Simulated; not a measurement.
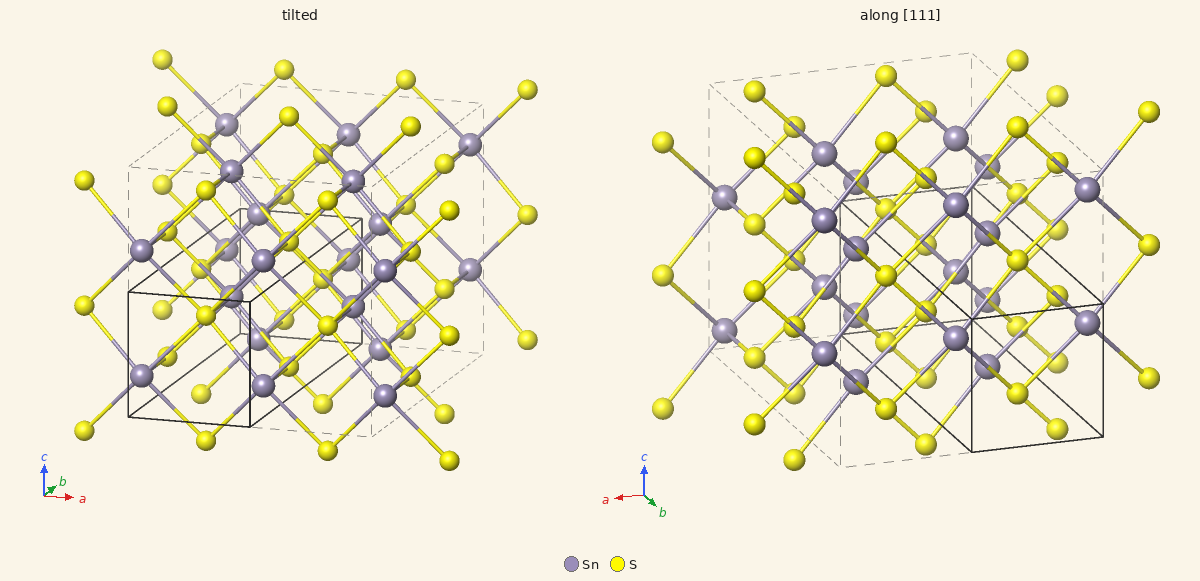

The structure above is drawn in ball-and-stick style and viewed slightly off an axis and along [111]. The conventional unit cell (solid box) is repeated to 2×1×2 cells. A few atoms beyond the faces are included. Cell: a = 4.148 Å, b = 11.480 Å, c = 4.177 Å, α = 90.00°, β = 90.00°, γ = 90.00°.

Notes on the structure:

- This is SnS.
- It belongs to space group Cmcm (No. 63) and has a base-centred orthorhombic lattice.
- With Z = 4, the cell contains 4 Sn, 4 S.
- About every Sn there are five S in a distorted square pyramidal arrangement at about 2.6 to 3.0 Å. S bonds to five Sn in a distorted square pyramidal arrangement at about 2.6 to 3.0 Å.
- The contacts within bonding distance build SnS layers parallel to (010).

The model was built from a measured structure from the Crystallography Open Database. Earlier steps of the study may have refined or changed the cell and positions. It was run through an electronic-structure code as a DFT input.

The PBE+D3(BJ) single point behind this (4 atoms in its input) took 28 s of wall time on one thread of Arm Neoverse V1, with a peak memory of 0.55 GiB. The host was shared, so the time is rough. The program was a development build.
